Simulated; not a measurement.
# Single-point calculation, with input and output: WSi6 (part 2 of 2)

Continued. System: WSi6 (slab, 7 atoms in the cell). Method: DFT PBEsol, scalar-relativistic, plane waves, PAW, spin-polarised; cutoff 420 eV, 9×9×1 k-mesh, Gaussian smearing of 0.05 eV, collinear spins. The structure derives from a Materials Project entry. It belongs to a series of runs on one base structure; here: W lifted by +0.70 A from its best place.

Geometry of the input (Å; fractional positions):
```
3.8249  0.0000  0.0000
-1.9124  3.3125  0.0000
0.0000  0.0000  26.1211
Si 0.6667  0.3333  0.3254
Si 0.3333  0.6667  0.3559
Si 0.3333  0.6667  0.4465
Si 0.6667  0.3333  0.4756
Si 0.6667  0.3333  0.5673
Si 0.3333  0.6667  0.5929
W  1.0000  1.0000  0.6455
```

```
WARN: The output density's exchange-correlation potential varies sharply where the density is thin. Do not read a vacuum level from v_tot or v_xc, or from such a field of the output density. On a cell that repeats whose density bears no net charge and no dipole along the vacuum's axis use v_es (v_loc + v_h of the components); under efield.dipole_correction with no amplitude use v_es + v_field, which holds any external_charges[].barrier, or the levels of the report's work_function block, which leave it out; under a non-zero efield.amplitude the vacuum is tilted and has no level; on a cell that repeats and bears such a dipole with no correction it is tilted too, and efield.dipole_correction with no amplitude gives each side of its ramp a level where efield: is served; in a cell that repeats whose density bears a net charge (total_charge, or a fill off its count) it is curved and has none; of a slab under crystal.periodic whose density bears no net charge use v_es, which has a level on each side, short of where the two are joined; of another it falls or rises all the way out and has none; of a slab beside external_charges read slab_vacuum_level instead, which it has where they leave it neutral. The grid or the basis barely resolves most such structure, and the values can differ between equally converged runs; as a rule a tighter scf.convergence.dr2_threshold does not remove it. Where the density itself ripples (under the LDA too) a higher basis.ecutwfc lessens it. The files hold the spikes' plane waves up to the density's cutoff. Files: v_tot_of_output_density and the like, and their columns of v_z.tsv (output.write_potential); v_xc_of_output_density and the like, and their columns of v_comp_z.tsv (output.write_potential_components). Measured: with its Gaussian average of σ = 0.25 Å subtracted twice, the exchange-correlation potential is over 0.1 eV at 32 of the grid points where the equally averaged density (valence and model cores) is under 1e-3 e/Å³, and 0.179 eV at the most among them, at an averaged density of 5.8e-9 e/Å³. The input density's (outcome.potential() and, of a run that writes arrays, v_tot and v_xc) is over 0.1 eV, so measured, at 2 points of its own thin density, 0.165 eV at the most. See output.write_potential in the manual, Limitations
SCF converged after 19 iterations
Magnetization: -0.4839 μB (18.7580 up, 19.2420 down)
Absolute magnetization: 0.7694 μB (∫|ρ↑−ρ↓|, with the PAW one-centre terms)
Spin contamination: 0.1640 ħ² per cell (⟨S²⟩ above its minimum at these occupations)
Per-site moments (μB) at R_I (Å): [(-0.14956893193122373, 0.9684117030006766), (-0.02200137915805683, 0.9684117030006766), (-0.038405166381282094, 0.9636467156920722), (-0.010363969164045432, 0.9636467156920722), (-0.004115428135819468, 0.9519986776602718), (-0.00234092944589522, 0.9519986776602718), (0.07654548838843314, 1.0725129646339087)]
Free energy (F): -13979.260576 eV
Harris-Foulkes:  -13979.260576 eV  (|F-HF|=3.46e-11)
Internal energy: -13979.255067 eV  (E = F + TS)
E sigma→0 (E₀):  -13979.257821 eV
Entropy (-TS):   -0.005509 eV (-0.787 meV/atom)
Fermi energy:    0.677822 eV
Dipole field:    D = 0.011979 V/Å  (p = 0.021910 e·Å, saw-weighted, corrected)
Work function:   Φ+ = 4.5041 eV   Φ− = 4.8170 eV
Levels:          The Fermi level and band energies are counted from a zero that moves with the ramp; work functions are not
--- Per-component energies (eV) ---
  E_band       = -493.997938
  E_kinetic    = 685.296601
  E_local      = -17389.481193  (includes V_loc(G=0)·N_el)
  E_nonlocal   = 161.817284
  E_hartree    = 8351.444269
  E_xc         = -587.466936
  E_vxc        = -511.942454  (∫ρ·V_xc dr)
  E_paw        = -11429.631171  (= ΣΔE_a)
  E_vpaw       = -142.061528  (= ΣTr[D̂ρ^β])
  E_aug_tail   = -0.000030  (compensation charges beyond the density's cutoff)
  E_efield     = 0.000131  (sawtooth field / dipole correction)
  E_vefield    = -0.514291  (∫n·V_field dr)
  E_ewald      = 6228.354822
  E_core_change = 0.411156  (= ΣΔE_core)
  E_smearing   = -0.005509  (= −TS)
  E_closure    = 0.000000  (closes the sum)
  Σ components = -13979.260576   (vs F -13979.260576, Δ=0.00e0)
--- Forces (eV/Å), atoms counted from 1 ---
  atom   1  Si    -0.00000000    -0.00000000     0.48390068
  atom   2  Si     0.00000000     0.00000000    -0.56256138
  atom   3  Si     0.00000000     0.00000000     0.06509979
  atom   4  Si    -0.00000000    -0.00000000     0.28068294
  atom   5  Si     0.00000000    -0.00000000     0.81718506
  atom   6  Si     0.00000000    -0.00000000     1.88145529
  atom   7  W     -0.00000000     0.00000000    -2.96576401
  max |Σ_I F_I| component: 1.63e-6 eV/Å
--- Stress (GPa, compression-positive) ---
       -2.003212       0.000000      -0.000000
       -0.000000      -2.003212      -0.000000
       -0.000000      -0.000000      -2.723654
  P = ⅓ Tr σ = -2.2434 GPa (-22.434 kbar)
--- Band table (eV; the first three rows and the last of 24) ---
  k-point 0 ↑: bands = ["-73.6535", "-37.8861", "-37.8332", "-37.8332", "-11.7898", "-10.8254", "-9.6061", "-6.0866", "-4.0660", "-2.3216", "-2.3216", "-1.7746", "-0.6312", "-0.6312", "-0.3994", "-0.3994", "0.1643", "0.5274", "0.5274", "0.9207", "1.3906", "1.3906", "1.5694", "2.4640", "3.1172", "3.2110", "3.2110", "3.8717"]
  k-point 1 ↑: bands = ["-73.6534", "-37.8856", "-37.8376", "-37.8343", "-11.6425", "-10.6794", "-9.4596", "-5.9786", "-3.9803", "-3.0819", "-2.4815", "-1.8025", "-1.5129", "-0.8129", "-0.7932", "-0.3911", "-0.3683", "0.2789", "0.4325", "0.7836", "1.2849", "1.5050", "2.3593", "2.7451", "3.1609", "3.6530", "3.6783", "3.9925"]
  k-point 2 ↑: bands = ["-73.6531", "-37.8841", "-37.8487", "-37.8372", "-11.2092", "-10.2496", "-9.0277", "-5.8321", "-4.4908", "-3.8987", "-2.8426", "-2.8351", "-2.3996", "-1.3191", "-1.2929", "-1.0988", "-0.2446", "-0.0024", "0.2577", "0.8446", "1.2825", "1.6780", "2.1568", "2.5244", "3.3851", "4.0065", "4.5872", "4.7403"]
  k-point 11 ↓: bands = ["-73.6127", "-37.8202", "-37.8182", "-37.7987", "-8.8034", "-8.3530", "-8.0274", "-7.1682", "-6.5375", "-6.1644", "-5.2655", "-4.0921", "-3.0279", "-2.9529", "-2.5102", "-1.5273", "-0.4211", "0.1047", "0.1763", "0.7437", "1.3520", "1.6902", "3.0128", "3.0826", "3.3497", "4.0558", "5.0260", "5.7683"]
--- Löwdin populations: 7 sites ---
  site symbol       q [e]    m [muB]
     0     Si      3.9612    -0.4924
     1     Si      3.9787    -0.0021
     2     Si      3.9367    -0.0846
     3     Si      3.9353    -0.0172
     4     Si      3.8429    -0.0106
     5     Si      4.1097    -0.0025
     6      W     13.7733     0.1306
  spilling = 0.012162 (of n_electrons = 38.000000)
```

File populations.tsv
```
# site	symbol	l	j	q_up	q_dn
# orbitals = lowdin
# n_electrons = 38.000000
# spilling = 0.012162
0	Si	0_3S	-	0.646358	0.703193
0	Si	1_3P	-	1.088031	1.523618
1	Si	0_3S	-	0.595226	0.594723
1	Si	1_3P	-	1.393071	1.395708
2	Si	0_3S	-	0.596175	0.612259
2	Si	1_3P	-	1.329861	1.398396
3	Si	0_3S	-	0.605430	0.608693
3	Si	1_3P	-	1.353625	1.367576
4	Si	0_3S	-	0.587179	0.590841
4	Si	1_3P	-	1.328967	1.335948
5	Si	0_3S	-	0.579434	0.582376
5	Si	1_3P	-	1.474178	1.473719
6	W	0_5S	-	0.988606	0.988671
6	W	0_6S	-	0.388910	0.369876
6	W	1_5P	-	2.991365	2.991378
6	W	2_5D	-	2.583042	2.471424
```

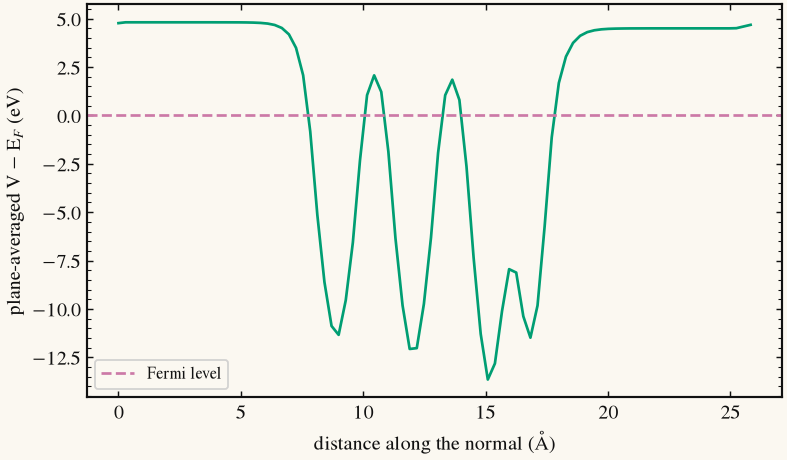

*Plane average of the electrostatic potential energy of an electron across the cell, from the Fermi level.*

The vacuum level lies 4.50 eV above the Fermi level on the upper side and 4.82 eV on the lower.

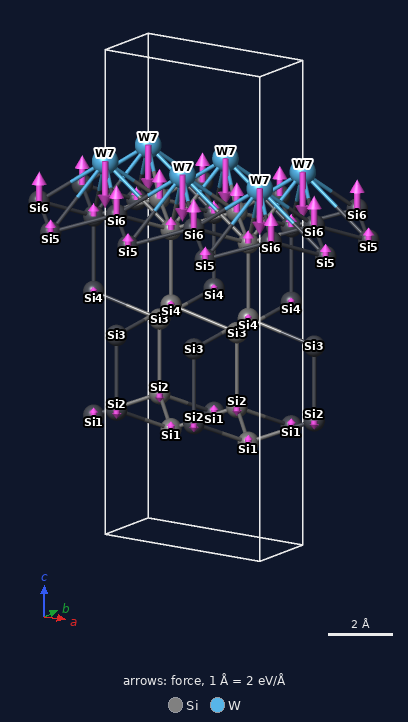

*Forces on the atoms as pink arrows (ball-and-stick view of the 2 × 1 repeat of the cell, with the vacuum cut short, seen slightly off an axis; neighbours outside the cell are drawn fainter; atoms are numbered from 1 in the order of the input); the smallest are left out.*

The largest act on W7 (2.97 eV/Å); Si6 (1.88 eV/Å). The geometry is not a stationary point of this energy.

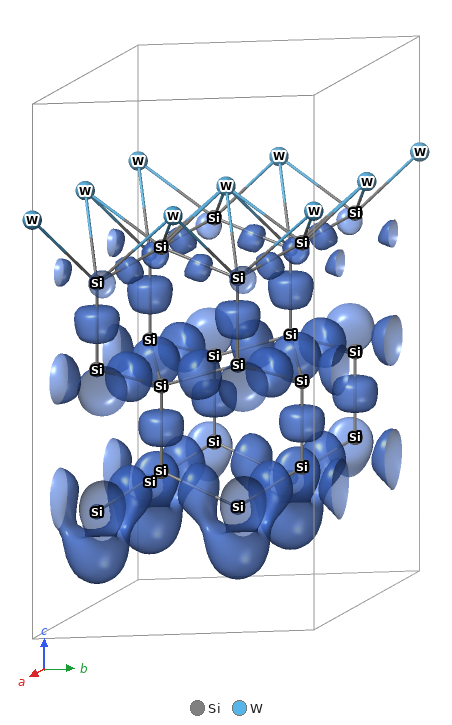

*Isosurface of the ELF at 0.8 (blue), seen slightly off an axis. Core shells and regions of very low density are left out. Sticks mark near contacts.*

Values along some short contacts: Si–Si (2.31 Å): the ELF peaks at about 0.85 between the atoms (localised, shared-pair bonding). Si–W (2.60 Å): the ELF is about 0.50 at the midpoint. In a PAW calculation such maps are meaningful between the atoms, not at the nuclei.

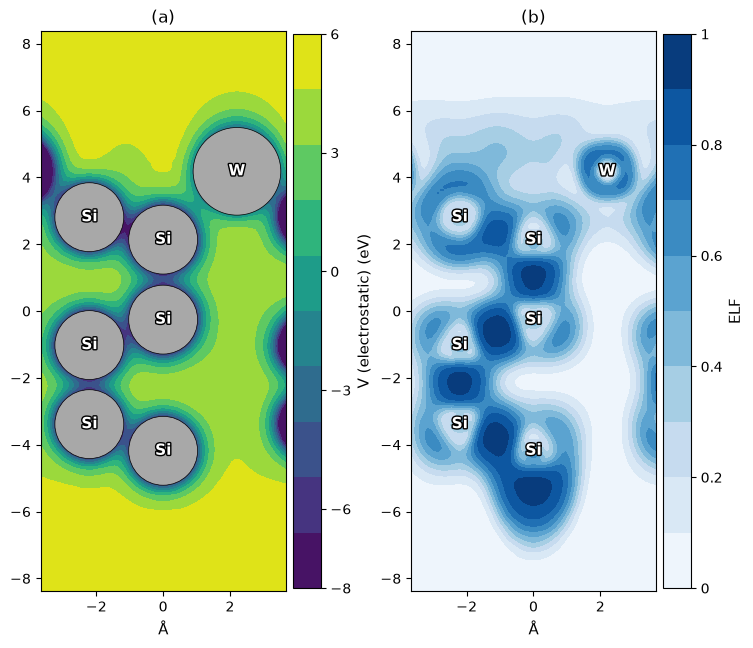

*(a) electrostatic potential energy of an electron; (b) electron localisation function on the (110) plane of the calculation cell, a cut from vacuum to vacuum. Grey discs, where drawn, cover atomic cores.*

The section cuts through Si and W sites. Si–Si (2.31 Å): the ELF peaks at about 0.85 between the atoms, as expected for localised, shared-pair bonding. Si–Si (2.37 Å): the ELF peaks at about 0.95 between the atoms (a shared electron pair). Si–W (3.01 Å): the ELF is about 0.40 at the midpoint. The strong features right at W lie inside the PAW spheres (semicore, d or f shells) and say nothing about bonding.

Summary

```json
{"quantity": "outcome", "value": "converged"}
{"quantity": "electrons treated", "value": "38"}
{"quantity": "free energy", "value": "−13979.2606 eV"}
{"quantity": "work function, top face", "value": "4.50 eV"}
{"quantity": "work function, bottom face", "value": "4.82 eV"}
{"quantity": "Fermi energy", "value": "0.678 eV"}
{"quantity": "gap on the k-point mesh", "value": "none (metallic)"}
{"quantity": "net moment of the cell", "value": "−0.48 μB"}
{"quantity": "integrated absolute moment", "value": "0.77 μB"}
{"quantity": "work function (upper face)", "value": "4.50 eV"}
{"quantity": "largest force (length of the vector)", "value": "2.966 eV/Å"}
{"quantity": "wall time", "value": "45 s"}
{"quantity": "peak memory", "value": "0.59 GiB"}
```

Warnings of the run: the exchange-correlation potential is rough where the density is thin. Spin–orbit coupling is left out, which matters for W.

Hardware used: one thread of Arm Neoverse V2. The host was shared with other jobs. The program was a development build.
